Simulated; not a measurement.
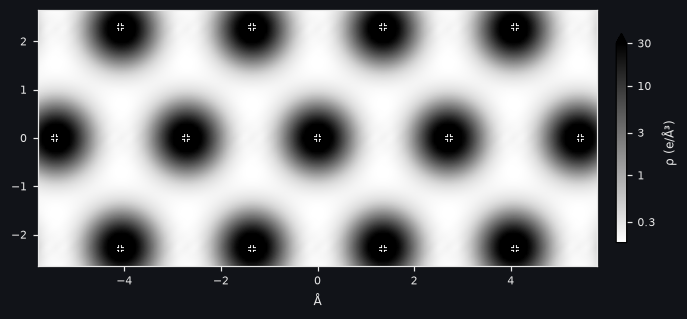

The valence electron density on a plane through atoms (crosses mark nuclei in the plane).

Level of theory: DFT PBE, scalar-relativistic, plane waves, PAW.

Candidates:
A. Cu, a = 3.85 Å, b = 5.44 Å, c = 2.66 Å, α = 59.23°, β = 136.23°, γ = 90.00°. Space group Immm; a cell that goes back to a database of computed crystals (as listed there, or changed since), not necessarily the ambient phase; computed pressure about −8 GPa in this cell; computed without spin polarisation.
B. GaP, a = 5.51 Å, b = 5.51 Å, c = 5.51 Å, α = 90.00°, β = 90.00°, γ = 90.00°. Space group F-43m; a cell that goes back to a database of computed crystals (as listed there, or changed since), not necessarily the ambient phase.
C. Si2N2O, a = 8.96 Å, b = 5.55 Å, c = 4.90 Å, α = 90.00°, β = 90.00°, γ = 90.00°. Space group Cmc2₁.

Which system is this?

Candidate A: Cu on the (101̄) plane of the calculation cell, which holds Cu. Cu–Cu (2.66 Å): the density is about 0.22 e/Å³ at the midpoint. Cu–Cu (2.72 Å): ρ at the midpoint is about 0.23 e/Å³.

Run times: 3 timed runs behind this (PBE cell relaxation; inputs of 2 to 10 atoms) took 11 s to 1.8 min of wall time each, on 4 threads of AMD EPYC (Zen 3) or Intel Xeon at 2.5 GHz (Skylake/Cascade Lake). The hosts were shared, and the program was a development build.
